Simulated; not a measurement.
FeBiO₃: single-point calculation (part 3 of 3)

The same run, continued: FeBiO₃ (slab, 30 atoms in the cell); DFT PBE, scalar-relativistic, plane waves, PAW, spin-polarised; cutoff 420 eV, 5×5×1 k-mesh, Gaussian smearing of 0.05 eV, collinear spins. The structure derives from an entry of the Crystallography Open Database. It belongs to a series of runs on one base structure; here: (1 0 -1) slab cut from the bulk.

**Output, continued**
```
  k-point 2 ↑: bands = ["-87.7045", "-87.4461", "-87.0975", "-83.3663", "-83.0570", "-82.6520", "-53.8287", "-53.6703", "-53.6167", "-53.4645", "-53.4546", "-53.4176", "-53.1225", "-53.0960", "-53.0655", "-49.5986", "-49.4166", "-49.3863", "-49.1920", "-49.1632", "-49.1370", "-48.7816", "-48.7513", "-48.7416", "-20.1994", "-20.1649", "-20.1488", "-20.1417", "-20.1122", "-20.0981", "-20.0925", "-20.0878", "-20.0783", "-20.0761", "-20.0641", "-20.0460", "-20.0305", "-20.0267", "-19.9869", "-19.9809",
      "-19.9805", "-19.9697", "-19.9684", "-19.9635", "-19.8355", "-19.8227", "-19.7833", "-19.7783", "-19.7631", "-19.7582", "-19.7169", "-19.6905", "-19.6844", "-19.6682", "-16.0873", "-15.7862", "-15.7159", "-15.4570", "-15.3831", "-15.0994", "-14.9631", "-14.8389", "-14.8011", "-14.6751", "-14.6382", "-14.5823", "-14.4846", "-14.4188", "-14.3353", "-14.2163", "-13.3685", "-13.1973", "-7.5732", "-7.3942", "-7.3325", "-7.0555", "-6.9844", "-6.6267", "-3.2125", "-3.1344",
      "-3.0480", "-2.9350", "-2.8643", "-2.7887", "-2.7147", "-2.6528", "-2.6194", "-2.5526", "-2.4345", "-2.3402", "-2.3188", "-2.2746", "-2.1609", "-2.1004", "-2.0167", "-1.9448", "-1.8032", "-1.7330", "-1.6660", "-1.5273", "-1.4492", "-1.3098", "-1.1916", "-1.0798", "-1.0276", "-0.9529", "-0.9354", "-0.8854", "-0.7530", "-0.6862", "-0.5398", "-0.4167", "-0.2985", "-0.2627", "-0.2359", "-0.1350", "-0.0610", "-0.0209", "0.0760", "0.1370",
      "0.1593", "0.2711", "0.2946", "0.3765", "0.4328", "0.4823", "0.5558", "0.6053", "0.6722", "0.7861", "0.8645", "0.9938", "1.1111", "1.1683", "1.2468", "1.3480", "1.4437", "1.6163", "1.6673", "1.8677", "1.9283", "2.0219", "2.2447", "2.3732", "2.4085", "2.7712", "2.9640", "3.1646", "3.3445", "3.4560", "3.5704", "3.6653", "3.7307", "3.7833", "3.9474", "4.0740", "4.1813", "4.8804", "4.9799", "5.0320",
      "5.3143", "5.3893", "5.8267", "5.9684", "6.0557", "6.1596", "6.2434", "6.4386", "6.5333", "6.6151", "6.7054", "7.1290", "7.3176", "7.4070", "7.4497", "7.6270", "7.6951", "7.8028", "7.9130", "7.9511", "8.0740", "8.0903", "8.3148", "8.7379", "9.1440", "9.4779", "9.6952", "10.3653", "10.8017", "11.1650", "11.3034"]
  k-point 12 ↓: bands = ["-87.7043", "-87.4463", "-87.0976", "-83.3665", "-83.0570", "-82.6518", "-53.8285", "-53.6700", "-53.6165", "-53.4646", "-53.4547", "-53.4178", "-53.1226", "-53.0962", "-53.0656", "-49.5988", "-49.4167", "-49.3864", "-49.1919", "-49.1632", "-49.1369", "-48.7815", "-48.7511", "-48.7414", "-20.2025", "-20.1746", "-20.1495", "-20.1269", "-20.1172", "-20.1009", "-20.0920", "-20.0874", "-20.0781", "-20.0733", "-20.0683", "-20.0486", "-20.0350", "-20.0125", "-19.9899", "-19.9843",
      "-19.9794", "-19.9711", "-19.9656", "-19.9585", "-19.8400", "-19.8263", "-19.7801", "-19.7728", "-19.7637", "-19.7568", "-19.7193", "-19.6996", "-19.6773", "-19.6649", "-16.0180", "-15.7530", "-15.6576", "-15.4286", "-15.3257", "-15.0717", "-14.9610", "-14.9157", "-14.8383", "-14.7536", "-14.6278", "-14.5723", "-14.5306", "-14.4821", "-14.3664", "-14.2280", "-13.4384", "-13.1450", "-7.6004", "-7.4157", "-7.3727", "-7.1136", "-6.9651", "-6.6855", "-3.3343", "-3.2569",
      "-3.0320", "-2.9789", "-2.8480", "-2.8028", "-2.7122", "-2.6276", "-2.5764", "-2.4806", "-2.3983", "-2.3333", "-2.2949", "-2.1974", "-2.0578", "-2.0031", "-1.8706", "-1.7832", "-1.7194", "-1.6605", "-1.5577", "-1.5141", "-1.3975", "-1.2732", "-1.1791", "-1.1441", "-1.0649", "-0.9630", "-0.9199", "-0.8014", "-0.7101", "-0.6035", "-0.5302", "-0.4705", "-0.3903", "-0.2757", "-0.2142", "-0.1493", "-0.0952", "-0.0283", "0.0323", "0.1225",
      "0.2059", "0.2763", "0.3251", "0.3920", "0.4956", "0.5434", "0.5556", "0.7486", "0.7990", "0.8787", "0.9170", "1.0024", "1.0616", "1.1686", "1.2409", "1.3260", "1.3939", "1.5025", "1.6008", "1.7904", "1.9839", "2.0669", "2.1000", "2.1902", "2.2830", "2.4979", "2.8902", "3.2153", "3.3084", "3.5259", "3.6572", "3.7237", "3.7811", "3.8726", "4.0998", "4.1339", "4.2039", "4.6587", "4.8818", "5.0139",
      "5.1671", "5.3477", "5.4775", "5.8684", "5.9565", "6.1247", "6.2485", "6.3870", "6.6763", "6.7105", "6.8772", "7.0313", "7.1560", "7.3365", "7.4988", "7.5989", "7.7324", "7.8470", "7.8962", "8.0998", "8.1468", "8.3057", "8.5247", "8.8787", "9.2900", "9.4830", "9.8408", "10.0961", "10.6705", "10.7965", "11.0201"]
--- Löwdin populations: 30 sites ---
  site symbol       q [e]    m [muB]
     0      O      6.8562    -0.1246
     1      O      6.8562     0.1247
     2     Bi     13.6364    -0.0061
     3     Bi     13.6365     0.0061
     4      O      6.8487     0.1213
     5      O      6.8486    -0.1207
     6     Fe     14.6056     3.6866
     7     Fe     14.6056    -3.6865
     8      O      6.8337     0.1096
     9      O      6.8338    -0.1102
    10      O      6.8527     0.0645
    11      O      6.8527    -0.0645
    12     Bi     13.5993    -0.0029
    13     Bi     13.5993     0.0029
    14      O      6.8478    -0.1173
    15      O      6.8479     0.1179
    16     Fe     14.6185     3.6430
    17     Fe     14.6185    -3.6430
    18      O      6.8492     0.1199
    19      O      6.8493    -0.1206
    20      O      6.8276     0.0014
    21      O      6.8276    -0.0014
    22     Bi     13.5873    -0.0035
    23     Bi     13.5873     0.0035
    24      O      6.8434     0.1136
    25      O      6.8434    -0.1129
    26     Fe     14.6366     3.7006
    27     Fe     14.6366    -3.7005
    28      O      6.8335     0.1815
    29      O      6.8335    -0.1824
  spilling = 0.004921 (of n_electrons = 294.000000)
```

**File populations.tsv**
```
# site	symbol	l	j	q_up	q_dn
# orbitals = lowdin
# n_electrons = 294.000000
# spilling = 0.004921
0	O	0_2S	-	0.937737	0.943628
0	O	1_2P	-	2.428079	2.546803
1	O	0_2S	-	0.943623	0.937731
1	O	1_2P	-	2.546832	2.428041
2	Bi	0_6S	-	0.951047	0.950391
2	Bi	1_6P	-	0.865540	0.872328
2	Bi	2_5D	-	4.998553	4.998555
3	Bi	0_6S	-	0.950395	0.951041
3	Bi	1_6P	-	0.872363	0.865582
3	Bi	2_5D	-	4.998554	4.998552
4	O	0_2S	-	0.929916	0.924304
4	O	1_2P	-	2.555066	2.439416
5	O	0_2S	-	0.924305	0.929880
5	O	1_2P	-	2.439681	2.554764
6	Fe	0_3S	-	0.995401	0.996007
6	Fe	0_4S	-	0.246721	0.234400
6	Fe	1_3P	-	2.998440	2.998511
6	Fe	2_3D	-	4.905514	1.230588
7	Fe	0_3S	-	0.996007	0.995401
7	Fe	0_4S	-	0.234399	0.246720
7	Fe	1_3P	-	2.998511	2.998440
7	Fe	2_3D	-	1.230601	4.905502
8	O	0_2S	-	0.931255	0.925232
8	O	1_2P	-	2.540377	2.436821
9	O	0_2S	-	0.925229	0.931287
9	O	1_2P	-	2.436583	2.540677
10	O	0_2S	-	0.928213	0.922691
10	O	1_2P	-	2.530414	2.471425
11	O	0_2S	-	0.922687	0.928209
11	O	1_2P	-	2.471426	2.530394
12	Bi	0_6S	-	0.958494	0.957844
12	Bi	1_6P	-	0.840996	0.844588
12	Bi	2_5D	-	4.998689	4.998686
13	Bi	0_6S	-	0.957845	0.958490
13	Bi	1_6P	-	0.844592	0.841009
13	Bi	2_5D	-	4.998686	4.998689
14	O	0_2S	-	0.922427	0.928145
14	O	1_2P	-	2.442843	2.554400
15	O	0_2S	-	0.928181	0.922429
15	O	1_2P	-	2.554700	2.442573
16	Fe	0_3S	-	0.995297	0.995933
16	Fe	0_4S	-	0.243324	0.232351
16	Fe	1_3P	-	2.998287	2.998467
16	Fe	2_3D	-	4.893822	1.261008
17	Fe	0_3S	-	0.995933	0.995297
17	Fe	0_4S	-	0.232352	0.243326
17	Fe	1_3P	-	2.998467	2.998287
17	Fe	2_3D	-	1.260962	4.893842
18	O	0_2S	-	0.928532	0.922602
18	O	1_2P	-	2.556041	2.442042
19	O	0_2S	-	0.922607	0.928570
19	O	1_2P	-	2.441759	2.556363
20	O	0_2S	-	0.930870	0.926558
20	O	1_2P	-	2.483642	2.486526
21	O	0_2S	-	0.926555	0.930865
21	O	1_2P	-	2.486545	2.483619
22	Bi	0_6S	-	0.955454	0.954061
22	Bi	1_6P	-	0.837811	0.842660
22	Bi	2_5D	-	4.998664	4.998678
23	Bi	0_6S	-	0.954066	0.955455
23	Bi	1_6P	-	0.842658	0.837817
23	Bi	2_5D	-	4.998678	4.998664
24	O	0_2S	-	0.927314	0.922175
24	O	1_2P	-	2.551192	2.442718
25	O	0_2S	-	0.922168	0.927274
25	O	1_2P	-	2.443091	2.550878
26	Fe	0_3S	-	0.996843	0.997254
26	Fe	0_4S	-	0.257544	0.217357
26	Fe	1_3P	-	2.998581	2.998317
26	Fe	2_3D	-	4.915637	1.255049
27	Fe	0_3S	-	0.997254	0.996843
27	Fe	0_4S	-	0.217357	0.257549
27	Fe	1_3P	-	2.998317	2.998581
27	Fe	2_3D	-	1.255110	4.915601
28	O	0_2S	-	0.934891	0.929497
28	O	1_2P	-	2.572579	2.396495
29	O	0_2S	-	0.929519	0.934942
29	O	1_2P	-	2.396029	2.572999
```

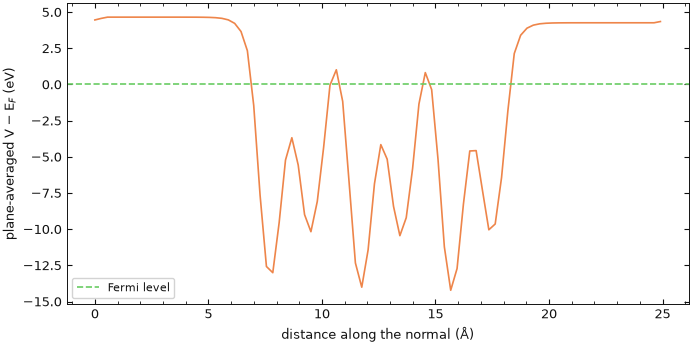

**Figure 1.** Plane average of the electrostatic potential energy of an electron across the cell, from the Fermi level. The vacuum level lies 4.26 eV above the Fermi level on the upper side and 4.65 eV on the lower.

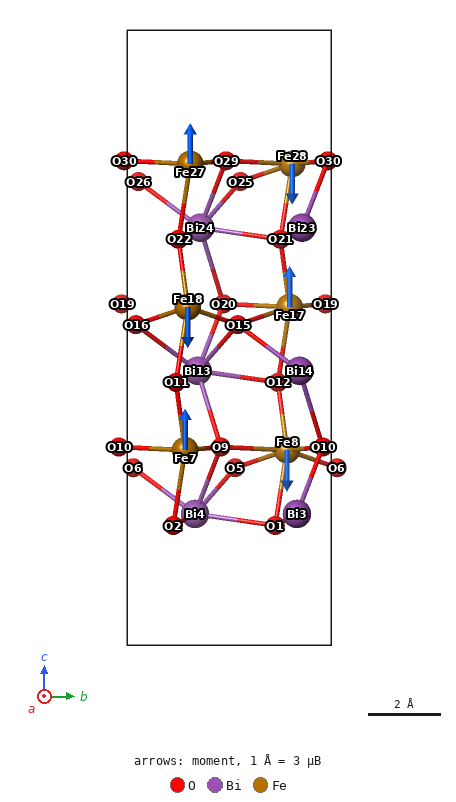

**Figure 2.** Magnetic moments of the sites as blue arrows (ball-and-stick view of the cell of the calculation, with the vacuum cut short, along the a axis; atoms are numbered from 1 in the order of the input); small moments hardly show. The run is collinear, so the axis drawn is arbitrary. Site moments: Fe7 (3.48 μB); Fe8 (−3.48 μB); Fe18 (−3.44 μB); Fe17 (3.44 μB); Fe27 (3.42 μB); Fe28 (−3.42 μB); O30 (−0.13 μB), among others. They are counted near the atoms and needn't add up to the moment of the cell.

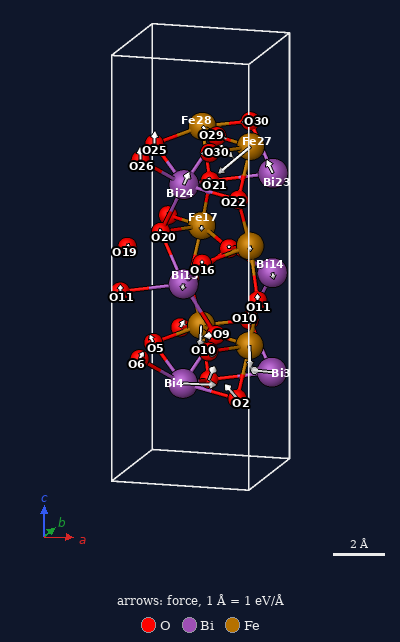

**Figure 3.** Forces on the atoms as white arrows (ball-and-stick view of the cell of the calculation, with the vacuum cut short, seen slightly off an axis; atoms are numbered from 1 in the order of the input). The largest act on Fe27, Fe28 (1.81 eV/Å); Bi4 (1.50 eV/Å); Bi3 (1.49 eV/Å); O1, O2 (0.98 eV/Å), among others. The geometry is not a stationary point of this energy.

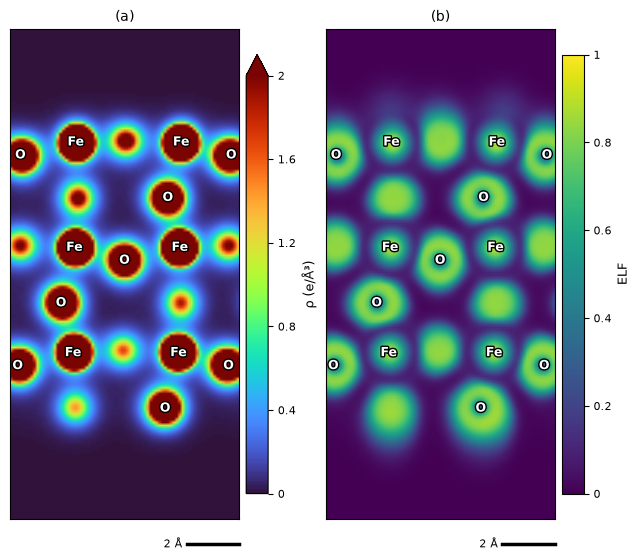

**Figure 4.** (a) valence charge density (pseudo); (b) electron localisation function on the (11̄0) plane of the calculation cell, a cut from vacuum to vacuum. Atoms in the plane: O and Fe. Fe–O (1.95 Å): the density is about 0.69 e/Å³ at the midpoint; the ELF is about 0.20 at the midpoint. Fe–O (2.17 Å): ρ at the midpoint is about 0.43 e/Å³; the ELF is about 0.20 at the midpoint. The density dies away to nearly zero in the vacuum. The strong features right at Fe lie inside the PAW spheres (semicore, d or f shells) and say nothing about bonding. The fields are those of the smooth PAW valence density.

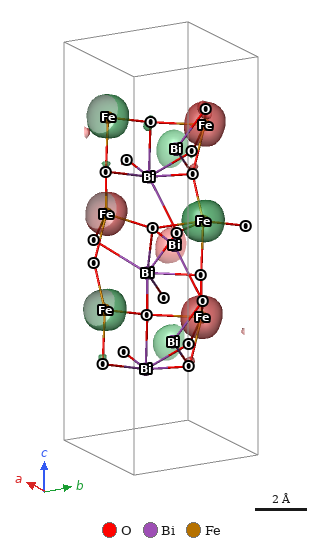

**Figure 5.** Isosurfaces of the spin density at +0.2 (green) and −0.2 e/Å³ (red), seen at an oblique angle. Sticks mark near contacts. The cell of the calculation (30 atoms) carries 0.0 μB net.

**Summary**

- outcome: converged
- electrons treated: 294
- free energy: −111464.8742 eV
- vacuum level above the Fermi level, top face: 4.26 eV
- vacuum level above the Fermi level, bottom face: 4.65 eV
- Fermi energy: 3.067 eV
- gap on the k-point mesh: 0.19 eV
- net moment of the cell: 0.00 μB
- integrated absolute moment: 25.00 μB
- vacuum level above the Fermi level (upper face): 4.26 eV
- largest force (length of the vector): 1.806 eV/Å
- wall time: 3.3 min (CPU time 13 min)
- peak memory: 4.8 GiB

**Remarks**

Warnings of the run: no lower state was ruled out; the exchange-correlation potential is rough where the density is thin. Semilocal DFT without U tends to delocalise the d electrons of such compounds and to underestimate the gap. Spin–orbit coupling is left out, which matters for Bi.

Hardware used: 4 threads of Intel Xeon Platinum 8488C (Sapphire Rapids). The host was shared, and the program was a development build.
